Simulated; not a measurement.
A series of calculations on W3N4

### Vibrations

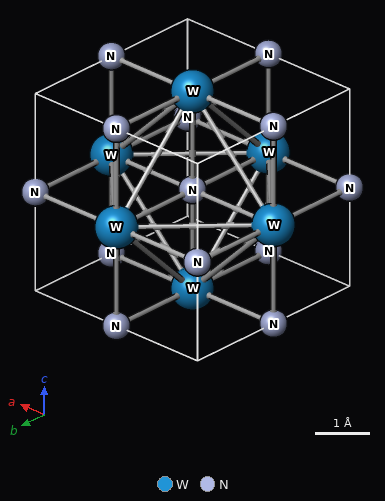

Lattice vibrations of solid W3N4 relaxed at 8 GPa, at the zone centre. Style: ball-and-stick. Shown: the cell of the calculation, from a free direction.

The calculation used an electronic-structure code, DFT PBEsol, scalar-relativistic, plane waves, PAW.

Input file:
```yaml
crystal:
  lattice:
    - [4.1523139214, 0.0, 0.0]
    - [0.0, 4.1523139214, 0.0]
    - [0.0, 0.0, 4.1523139214]
  atoms:
    - { symbol: W, position: [0.5, 0.5, 0.0] }
    - { symbol: W, position: [0.0, 0.5, 0.5] }
    - { symbol: W, position: [0.5, 0.0, 0.5] }
    - { symbol: "N", position: [0.5, 0.5, 0.5] }
    - { symbol: "N", position: [0.5, 0.0, 0.0] }
    - { symbol: "N", position: [0.0, 0.5, 0.0] }
    - { symbol: "N", position: [0.0, 0.0, 0.5] }
basis:
  ecutwfc: 420
kpoints:
  mp_grid: { grid: [8, 8, 8] }
hamiltonian:
  xc: pbesol
scf:
  occupations: { method: fermi_dirac, width: 0.15 }
output:
  eigenvalues: true
phonons:
  method: dfpt
  eigenvectors: true
```

Run as
```bash
dft run input.yaml --threads 2 --pin off --max-ram 7168MiB --backend cpu --events-out ev --progress --plain --runs-dir out
```

The frequencies depend somewhat on the k-mesh and the smearing.

> Which optical modes does it have, at what frequencies, and is it stable there?

The calculation's cell holds 7 atoms, so there are 18 optical modes, in 6 levels. The optical modes span 4T₁u + 2T₂u. Two levels are unstable (imaginary frequency).

```
level  symmetry  frequency (cm⁻¹)         activity
    1       T₁u              317i  infrared-active
    2       T₂u              100i           silent
    3       T₁u               351  infrared-active
    4       T₁u               437  infrared-active
    5       T₂u               476           silent
    6       T₁u               493  infrared-active
```

In this calculation the crystal has no gap, so free carriers would screen its infrared response.

The modes drawn as arrows (one member of each degenerate set):

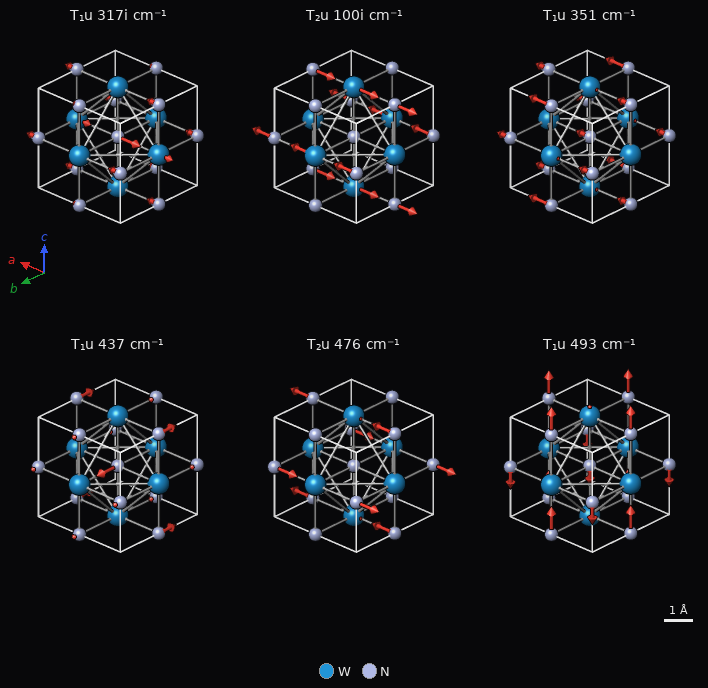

### One mode

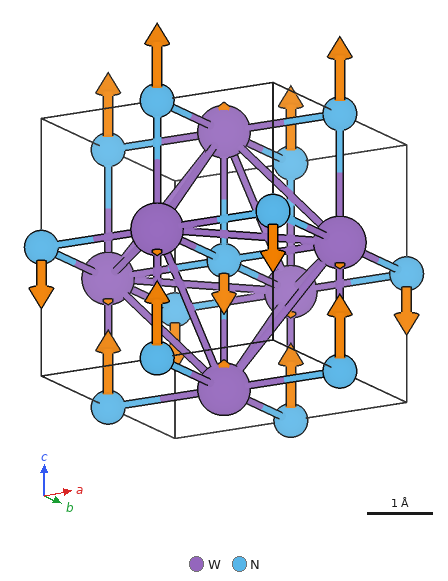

One vibrational mode of solid W3N4 at 0.98 times its rest volume at the zone centre. The orange arrows give the relative displacements of the atoms. Style: ball-and-stick. Shown: the cell of the calculation, from a free direction.

Theory: DFT PBEsol, scalar-relativistic, plane waves, PAW.

The input:
```yaml
crystal:
  lattice:
    - [4.1528173613, 0.0, 0.0]
    - [0.0, 4.1528173613, 0.0]
    - [0.0, 0.0, 4.1528173613]
  atoms:
    - { symbol: W, position: [0.5, 0.5, 0.0] }
    - { symbol: W, position: [0.0, 0.5, 0.5] }
    - { symbol: W, position: [0.5, 0.0, 0.5] }
    - { symbol: "N", position: [0.5, 0.5, 0.5] }
    - { symbol: "N", position: [0.5, 0.0, 0.0] }
    - { symbol: "N", position: [0.0, 0.5, 0.0] }
    - { symbol: "N", position: [0.0, 0.0, 0.5] }
basis:
  ecutwfc: 420
kpoints:
  mp_grid: { grid: [8, 8, 8] }
hamiltonian:
  xc: pbesol
scf:
  occupations: { method: fermi_dirac, width: 0.15 }
output:
  eigenvalues: true
phonons:
  method: dfpt
  eigenvectors: true
```

Command:
```bash
dft run input.yaml --threads 2 --pin off --max-ram 7168MiB --backend cpu --events-out ev --progress --plain --runs-dir out
```

The frequencies depend somewhat on the k-mesh and the smearing.

> What mode is this, and where does it lie in the spectrum?

This is the T₁u mode (triply degenerate; one member of the set is drawn) at 493 cm⁻¹, the highest optical level (2 lower levels are imaginary, so the structure is unstable), infrared-active by symmetry. All motion is along c; it stretches short N–W bonds (2.08 Å); the kinetic energy is shared as N 85 %, W 15 %. In this calculation the crystal has no gap, so free carriers would screen its infrared response.

### Softest mode

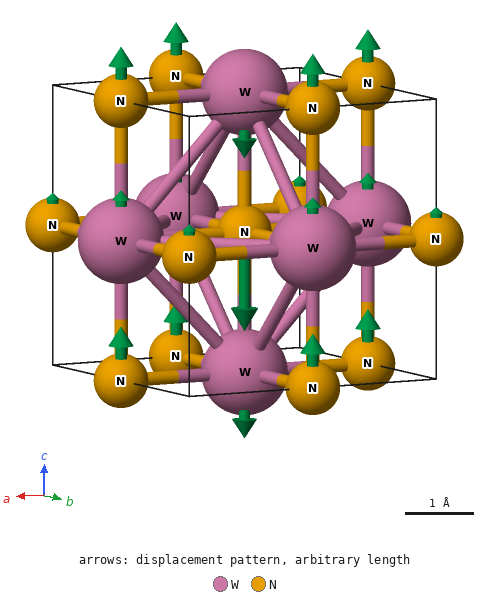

The lowest optical mode of solid W3N4, space group Pm-3m (No. 221), at the zone centre. Displacements are drawn as green arrows; their common scale and sign are arbitrary. Style: ball-and-stick. Shown: the cell of the calculation, from a free direction.

Method: DFT PBEsol, scalar-relativistic, plane waves, PAW.

The input:
```yaml
crystal:
  lattice:
    - [4.1808777892, 0.0, 0.0]
    - [0.0, 4.1808777892, 0.0]
    - [0.0, 0.0, 4.1808777892]
  atoms:
    - { symbol: W, position: [0.5, 0.5, 0.0] }
    - { symbol: W, position: [0.0, 0.5, 0.5] }
    - { symbol: W, position: [0.5, 0.0, 0.5] }
    - { symbol: "N", position: [0.5, 0.5, 0.5] }
    - { symbol: "N", position: [0.5, 0.0, 0.0] }
    - { symbol: "N", position: [0.0, 0.5, 0.0] }
    - { symbol: "N", position: [0.0, 0.0, 0.5] }
basis:
  ecutwfc: 420
kpoints:
  mp_grid: { grid: [8, 8, 8] }
hamiltonian:
  xc: pbesol
scf:
  occupations: { method: fermi_dirac, width: 0.15 }
output:
  eigenvalues: true
phonons:
  method: dfpt
  eigenvectors: true
```

Run as
```bash
dft run input.yaml --threads 2 --pin off --max-ram 7168MiB --backend cpu --events-out ev --progress --plain --runs-dir out
```

The frequencies depend somewhat on the k-mesh and the smearing.

Is the structure stable against all modes at this point?

Answer. No. This is the T₁u mode (triply degenerate; one member of the set is drawn) at 312i cm⁻¹, the lowest optical level, infrared-active by symmetry. All motion is along c; the kinetic energy is shared as W 71 %, N 29 %. In this calculation the crystal has no gap, so free carriers would screen its infrared response. The frequency is imaginary, so the structure is unstable against this distortion. Freezing in the drawn pattern lowers the space group from Pm-3m to P4mm (No. 99). In all, 2 levels are unstable: T₁u 312i cm⁻¹, T₂u 96i cm⁻¹.

### Softest mode

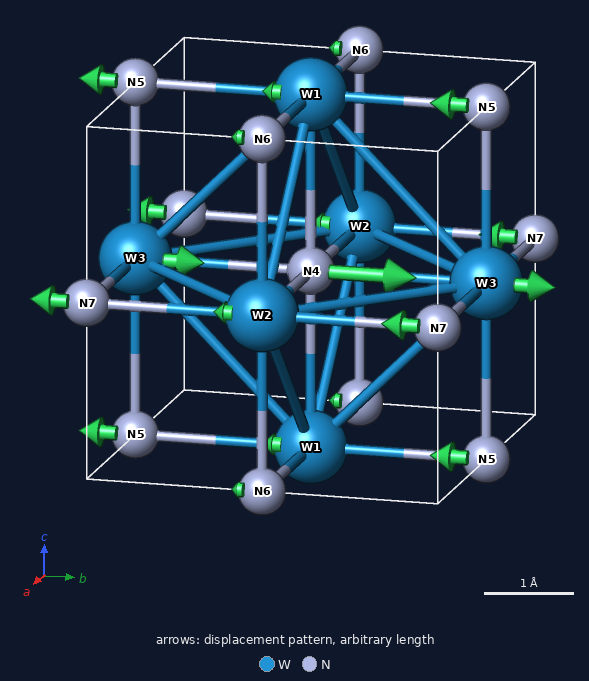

The lowest optical mode of solid W3N4 relaxed at 25 GPa, space group Pm-3m (No. 221), at the zone centre. Displacements are drawn as green arrows; their common scale and sign are arbitrary. A ball-and-stick model of the cell of the calculation, seen slightly off an axis.

The calculation used DFT PBEsol, scalar-relativistic, plane waves, PAW.

Input file:
```yaml
crystal:
  lattice:
    - [4.099028266, 0.0, 0.0]
    - [0.0, 4.099028266, 0.0]
    - [0.0, 0.0, 4.099028266]
  atoms:
    - { symbol: W, position: [0.5, 0.5, 0.0] }
    - { symbol: W, position: [0.0, 0.5, 0.5] }
    - { symbol: W, position: [0.5, 0.0, 0.5] }
    - { symbol: "N", position: [0.5, 0.5, 0.5] }
    - { symbol: "N", position: [0.5, 0.0, 0.0] }
    - { symbol: "N", position: [0.0, 0.5, 0.0] }
    - { symbol: "N", position: [0.0, 0.0, 0.5] }
basis:
  ecutwfc: 420
kpoints:
  mp_grid: { grid: [10, 10, 10] }
hamiltonian:
  xc: pbesol
scf:
  occupations: { method: fermi_dirac, width: 0.15 }
output:
  eigenvalues: true
phonons:
  method: dfpt
  eigenvectors: true
```

Command:
```bash
dft run input.yaml --threads 2 --pin off --max-ram 7168MiB --backend cpu --events-out ev --progress --plain --runs-dir out
```

The frequencies depend somewhat on the k-mesh and the smearing.

Q: Is this crystal at a minimum with respect to the drawn distortion?

A: No. This is the T₁u mode (triply degenerate; one member of the set is drawn) at 317i cm⁻¹, the lowest optical level, infrared-active by symmetry. All motion is along b; the kinetic energy is shared as W 75 %, N 25 %. In this calculation the crystal has no gap, so free carriers would screen its infrared response. The frequency is imaginary, so the structure is unstable against this distortion. Freezing in the drawn pattern lowers the space group from Pm-3m to P4mm (No. 99). In all, 2 levels are unstable: T₁u 317i cm⁻¹, T₂u 99i cm⁻¹.

Run times: 4 timed runs behind this (PBEsol phonon) took 2 to 3.3 min of wall time each, on 2 threads of Arm Neoverse V1. The hosts were shared, and the program was a development build.
